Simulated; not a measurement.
## Geometry relaxation of Pt (part 2 of 2)

Continued. System: Pt (slab, 3 atoms in the cell). Method: DFT PBE, scalar-relativistic, plane waves, PAW, PAW set soft_1, no spin polarisation; cutoff 420 eV, 10×10×1 k-mesh, Gaussian smearing of 0.1 eV. The structure derives from an entry of the Crystallography Open Database. The input holds or restrains some coordinates.

Geometry of the input (Å; fractional positions):
```
2.8072  0.0000  0.0000
0.0000  2.8072  0.0000
0.0000  0.0000  17.9699
Pt 0.5000  0.5000  0.3895
Pt 0.0000  0.0000  0.5000
Pt 0.5000  0.5000  0.6105
```

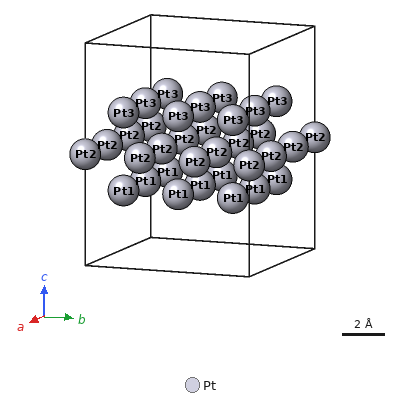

**Figure 1.** The geometry at step 2 of the log (spheres-only view of the 3 × 3 repeat of the cell, with the vacuum cut short, seen slightly off an axis; atoms are numbered from 1 in the order of the input).

**Log, continued**
```
relax step   3: F+E_penalty+E_count = -37572.31026432 eV  Δ(F+E_penalty+E_count) = -1.160e-2 eV  max|allowed force component| = 1.783e-2 eV/Å  Δτ_max = 0.0762 Å  (8 SCF iters, dr2 threshold 7.17e-6 eV, accepted)
iter 1 solved again at ethr=2.49e-9 eV; its pass at ethr=3.10e-3 eV (dr2=1.34e-6 eV) is discarded
SCF iter   1: F=—  HF=-37572.310254 eV  |F-HF|=—  |Δ(HF+E_count)|=         —  Δρ=2.15e-5  dr2=1.34e-6  ethr=2.49e-9  p=0.000 e·Å  D=3.83e-5 V/Å  ΔV_dip=-0.00 eV  dr2_dipole=2.32e-8  V_vac-E_F(+/−)=5.69/5.69 eV  ⟨swp⟩=1.0  Hψ=1890  notcnv=0
efield: sawtooth ramp at fractional position 0.9800 (handed on by an earlier solve), width 0.0400; the density the first Hamiltonian is built on has a dipole p = 0.000 e·Å; the dipole correction subtracts the counter field D = 3.83e-5 V/Å, which shifts the + side's vacuum level by -0.00 eV against the − side's; the planar-averaged density in the ramp window peaks in size at 7.2e-6 e/Å³
preconditioner: auto → LDOS  [metal: Δε(μ)=0.006 eV  Ē_g=7.132 eV  σ=0.100 eV  W_gap=0.03  n_scr=24 (ndim 8)  ℏωp=17.1 eV  f_vac=0.591  D(μ)=5.79/eV (n_scr^D=50)  β→1.0]
SCF iter   2: F=—  HF=-37572.310265 eV  |F-HF|=—  |Δ(HF+E_count)|=   1.16e-5  Δρ=1.40e-5  dr2=1.51e-6  ethr=2.48e-9  p=-0.000 e·Å  D=-2.22e-5 V/Å  ΔV_dip=0.00 eV  dr2_dipole=1.09e-7  V_vac-E_F(+/−)=5.69/5.69 eV  ⟨swp⟩=2.0  Hψ=990  notcnv=0
SCF iter   3: F=—  HF=-37572.310265 eV  |F-HF|=—  |Δ(HF+E_count)|=   1.06e-7  Δρ=8.92e-6  dr2=2.39e-7  ethr=2.48e-9  p=0.000 e·Å  D=1.89e-5 V/Å  ΔV_dip=-0.00 eV  dr2_dipole=1.97e-9  V_vac-E_F(+/−)=5.69/5.69 eV  ⟨swp⟩=2.0  Hψ=975  notcnv=0
SCF iter   4: F=-37572.310265 eV  HF=-37572.310265 eV  |F-HF|=3.39e-9  |Δ(HF+E_count)|=   6.36e-8  Δρ=2.78e-6  dr2=1.79e-8  ethr=1.85e-10  p=0.000 e·Å  D=1.37e-5 V/Å  ΔV_dip=-0.00 eV  dr2_dipole=8.23e-11  V_vac-E_F(+/−)=5.69/5.69 eV  ⟨swp⟩=5.3  Hψ=2964  notcnv=0
SCF 4 converged in 4 iterations: F = -37572.310265 eV  dr2 = 1.79e-8
relax step   4: F+E_penalty+E_count = -37572.31026541 eV  Δ(F+E_penalty+E_count) = -1.088e-6 eV  max|allowed force component| = 1.779e-2 eV/Å  Δτ_max = 0.0000 Å  (4 SCF iters, accepted)
```

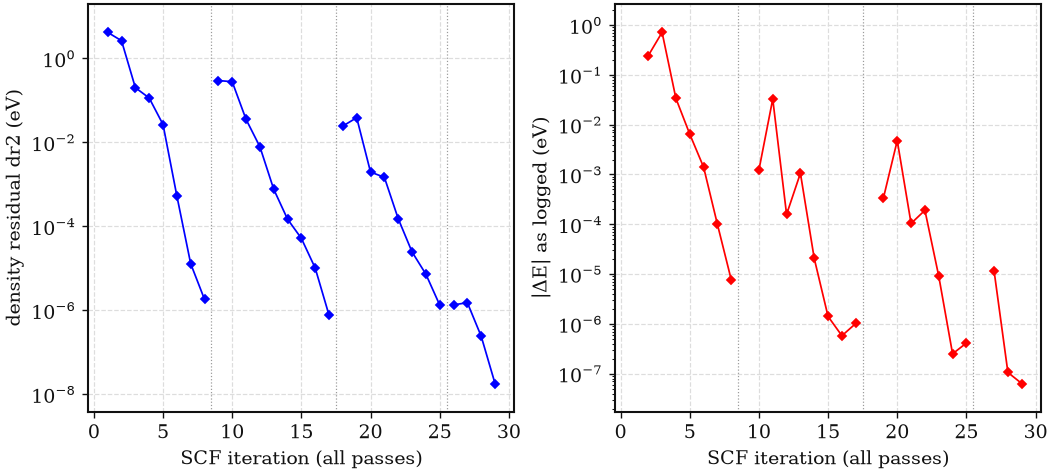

**Figure 2.** Convergence of the self-consistent field: density residual dr2 and size of the energy change against the SCF iteration. The dotted lines part the SCF passes of the relaxation: geometry steps, rejected trials and re-solves on a re-selected basis. The passes take 8, 9, 8 and 4 iterations.

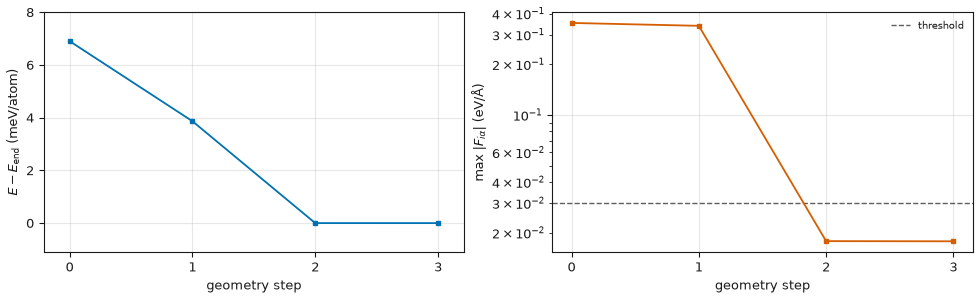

**Figure 3.** Progress of the restrained relaxation, step by step (the first geometry is step 0 here and step 1 in the log).

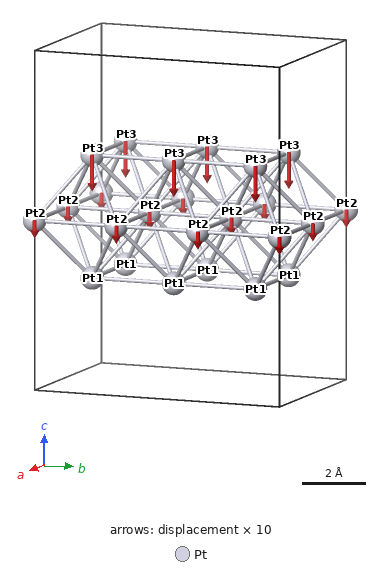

**Figure 4.** The starting structure with the displacements as red arrows, magnified 10 times (ball-and-stick view of the 2 × 3 repeat of the cell, with the vacuum cut short, seen slightly off an axis). The atom that moves furthest is Pt3 (0.12 Å). The cell stays as it was. Among the contacts that change: Pt1–Pt2 2.807 → 2.766 Å. The energy falls by 6.9 meV per atom in 3 geometry steps. Largest force component: 0.35 eV/Å at the start, 0.018 eV/Å at the end. (Atoms are counted from 1 in the order of the input.)

```
SCF converged after 4 iterations
Free energy (F): -37572.310265 eV
Harris-Foulkes:  -37572.310265 eV  (|F-HF|=3.39e-9)
Internal energy: -37572.281298 eV  (E = F + TS)
E sigma→0 (E₀):  -37572.295782 eV
Entropy (-TS):   -0.028967 eV (-9.656 meV/atom)
Fermi energy:    3.566510 eV
Dipole field:    D = -0.000001 V/Å  (p = -0.000001 e·Å, saw-weighted, corrected)
Work function:   Φ+ = 5.6879 eV   Φ− = 5.6879 eV
Levels:          The Fermi level and band energies are counted from a zero that moves with the ramp; work functions are not
--- Per-component energies (eV) ---
  E_band       = -1427.499089
  E_kinetic    = 1786.442235
  E_local      = -52004.737652  (includes V_loc(G=0)·N_el)
  E_nonlocal   = 611.958400
  E_hartree    = 24970.154816
  E_xc         = -693.216915
  E_vxc        = -808.836065  (∫ρ·V_xc dr)
  E_paw        = -28451.538332  (= ΣΔE_a)
  E_vpaw       = -952.649389  (= ΣTr[D̂ρ^β])
  E_aug_tail   = 0.003488  (compensation charges beyond the density's cutoff)
  E_efield     = 0.000000  (sawtooth field / dipole correction)
  E_vefield    = -0.000002  (∫n·V_field dr)
  E_ewald      = 16208.652661
  E_smearing   = -0.028967  (= −TS)
  E_closure    = -0.000000  (closes the sum)
  Σ components = -37572.310265   (vs F -37572.310265, Δ=0.00e0)
--- Forces (eV/Å), atoms counted from 1 ---
  atom   1  Pt     0.00000000     0.00000000    -0.00865338
  atom   2  Pt    -0.00000000     0.00000000    -0.00913537
  atom   3  Pt     0.00000000     0.00000000     0.01778940
  max |Σ_I F_I| component: 6.59e-7 eV/Å
--- Band table (eV; the first three rows and the last of 21) ---
  k-point 0: bands = ["-95.0186", "-94.3488", "-94.3470", "-49.2752", "-49.0290", "-49.0290", "-48.4673", "-48.4673", "-48.4586", "-48.4586", "-48.3555", "-48.3248", "-5.3025", "-2.7870", "-2.6566", "-2.3738", "-1.0525", "-0.1269", "0.4724", "0.4724", "1.3691", "1.9182", "2.2361", "2.2823", "2.2823", "3.1986", "3.3926", "3.6518", "3.7097", "3.7097", "5.6842", "8.9562", "9.6246"]
  k-point 1: bands = ["-95.0177", "-94.3479", "-94.3461", "-49.2730", "-49.0519", "-49.0265", "-48.4862", "-48.4807", "-48.4656", "-48.4578", "-48.3505", "-48.3253", "-5.0625", "-2.6051", "-2.4885", "-2.2018", "-0.9511", "-0.0090", "0.3229", "0.5016", "1.5058", "1.7010", "1.7883", "2.0644", "2.5636", "2.9635", "3.1302", "3.5247", "3.8015", "3.9641", "6.4781", "9.1415", "9.8588"]
  k-point 2: bands = ["-95.0153", "-94.3456", "-94.3438", "-49.2681", "-49.1109", "-49.0201", "-48.5383", "-48.5340", "-48.4613", "-48.4555", "-48.3388", "-48.3269", "-4.4177", "-2.3548", "-2.2103", "-1.5767", "-0.4422", "0.1784", "0.2930", "0.5538", "1.1718", "1.2555", "1.4054", "2.1841", "2.5134", "2.6013", "2.6875", "3.3947", "3.8251", "4.9148", "7.8264", "9.6849", "10.5489"]
  k-point 20: bands = ["-94.9999", "-94.3305", "-94.3287", "-49.2350", "-49.2350", "-49.2082", "-48.6633", "-48.6633", "-48.6447", "-48.6447", "-48.3155", "-48.3126", "-2.6471", "-2.2207", "-2.0873", "-2.0873", "-1.1288", "0.1202", "0.1202", "2.3831", "2.8414", "2.8414", "2.9694", "3.4029", "3.9088", "4.4107", "4.4139", "7.1877", "7.1877", "10.9428", "10.9428", "11.1465", "11.2276"]
--- Relaxed structure (4 steps of the walk, 4 accepted, 0 SCFs on fresh bases) ---
  F+E_penalty+E_count = -37572.31026541 eV   max|allowed force component| = 1.779e-2 eV/Å
  atoms:
    - { symbol: Pt, position: [0.5, 0.5, 0.3895396475] }
    - { symbol: Pt, position: [6.003171391688795e-35, 0.0, 0.49673925844401895] }
    - { symbol: Pt, position: [0.5, 0.5, 0.6038632049850636] }
```

**Trajectory as extended XYZ (Å, eV, eV/Å), 4 frames, from step=1 to step=4**
```
3
Lattice="2.8072 0.0000 0.0000 0.0000 2.8072 0.0000 0.0000 0.0000 17.9699" Properties=species:S:1:pos:R:3:forces:R:3 step=1 energy=-37572.28955
Pt    1.4036    1.4036    7.0000    0.0000   0.0000   0.3524
Pt    0.0000    0.0000    8.9850    0.0000   0.0000   0.0000
Pt    1.4036    1.4036   10.9699    0.0000   0.0000  -0.3524
3
Lattice="2.8072 0.0000 0.0000 0.0000 2.8072 0.0000 0.0000 0.0000 17.9699" Properties=species:S:1:pos:R:3:forces:R:3 step=2 energy=-37572.29867
Pt    1.4036    1.4036    7.0000    0.0000   0.0000  -0.2415
Pt    0.0000    0.0000    8.8941    0.0000   0.0000  -0.0972
Pt    1.4036    1.4036   10.7752    0.0000   0.0000   0.3388
3
Lattice="2.8072 0.0000 0.0000 0.0000 2.8072 0.0000 0.0000 0.0000 17.9699" Properties=species:S:1:pos:R:3:forces:R:3 step=3 energy=-37572.31026
Pt    1.4036    1.4036    7.0000    0.0000   0.0000  -0.0091
Pt    0.0000    0.0000    8.9264    0.0000   0.0000  -0.0090
Pt    1.4036    1.4036   10.8514    0.0000   0.0000   0.0178
3
Lattice="2.8072 0.0000 0.0000 0.0000 2.8072 0.0000 0.0000 0.0000 17.9699" Properties=species:S:1:pos:R:3:forces:R:3 step=4 energy=-37572.31027
Pt    1.4036    1.4036    7.0000    0.0000   0.0000  -0.0087
Pt    0.0000    0.0000    8.9264    0.0000   0.0000  -0.0091
Pt    1.4036    1.4036   10.8514    0.0000   0.0000   0.0178
```

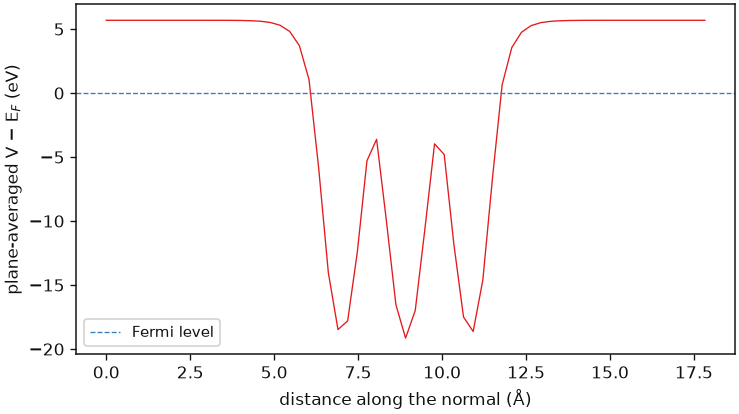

**Figure 5.** Plane average of the electrostatic potential energy of an electron across the cell, from the Fermi level. The vacuum level lies 5.69 eV above the Fermi level.

Time and hardware: a run of the PBE relaxation behind this (3 atoms in its input) took 36 s (wall time) on one thread of Intel Xeon Platinum 8259CL (Skylake/Cascade Lake), with a peak memory of 0.43 GiB. Launch command: `dft run input.yaml --threads 1 --pin off --max-ram 3072MiB --backend cpu --events-out ev --progress --plain --runs-dir out`. The host was shared, so the time is rough. The program was a development build.
